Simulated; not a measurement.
Input

```
crystal:
  lattice:
    - [-4.6258169325, 0.0, 0.0]
    - [-2.3129084662, -4.0060749768, 0.0]
    - [0.0, 0.0, 14.3224973438]
  atoms:
    - { symbol: "N", position: [0.3333333333, 0.3333333333, 0.8950696407] }
    - { symbol: "N", position: [0.3333333333, 0.3333333333, 0.4055426746] }
    - { symbol: "N", position: [0.3333333333, 0.3333333333, 0.8182747407] }
    - { symbol: "N", position: [0.3333333333, 0.3333333333, 0.3287477746] }
    - { symbol: "N", position: [0.6666666667, 0.6666666667, 0.1607791915] }
    - { symbol: "N", position: [0.6666666667, 0.6666666667, 0.6503061576] }
    - { symbol: "N", position: [0.6666666667, 0.6666666667, 0.0839842915] }
    - { symbol: "N", position: [0.6666666667, 0.6666666667, 0.5735112577] }
basis:
  ecutwfc: 520.0
kpoints:
  mp_grid: { grid: [6, 6, 2] }
hamiltonian:
  xc: pbesol
scf:
  occupations: { method: gaussian, width: 0.05 }
output:
  forces: true
  stress: true
  eigenvalues: true
  write_density: true
  write_potential: true
  elf: true
  volumetric_format: npy
```

Command:

```sh
dft run input.yaml --threads 2 --pin off --max-ram 4096MiB --backend cpu --events-out ev --progress --plain --runs-dir out
```

Below, planes, directions and counts refer to the conventional cell (a = 4.63 Å, b = 4.63 Å, c = 14.32 Å, α = 90.00°, β = 90.00°, γ = 120.00°).

Space group P-3m1; a cell that goes back to a database of computed crystals (as listed there, or changed since), not necessarily the ambient phase.

These are results of DFT PBEsol, scalar-relativistic, plane waves, PAW, not measurements.

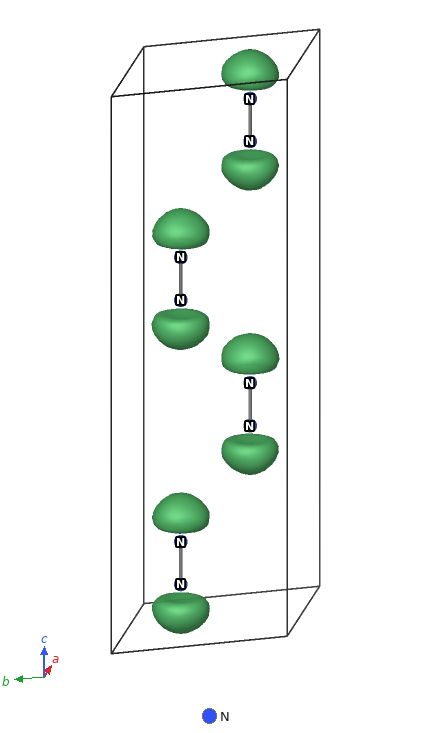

N. Isosurface of the electron localisation function at 0.9 (green), seen at an oblique angle. Only the valence region is drawn (cores and ρ < 0.01 e/Å³ removed). Sticks mark near contacts.

In a PAW calculation such maps are meaningful between the atoms, not at the nuclei.

> What do the ELF domains correspond to?

The ELF exceeds this value in eight lobes on N, pointing away from the bonds (lone pairs), counted in one cell of 8 atoms. Any copies at cell faces, edges or corners count once. Profiles from the grid: N–N (1.10 Å): the ELF peaks at about 0.85 between the atoms (inside overlapping PAW spheres, so only a guide) (a short, multiple covalent bond).

> Does the calculation give a band gap?

It is gapped, with a Kohn–Sham gap of 7.4 eV on the k-point mesh (the band edges may lie off the mesh, which would make the gap smaller).

Run time: the PBEsol single point behind this (8 atoms in its input) took 4.4 s (wall time) on 2 threads of Intel Xeon Platinum 8375C (Ice Lake), with a peak memory of 0.62 GiB. The host was shared with other jobs. The program was a development build.
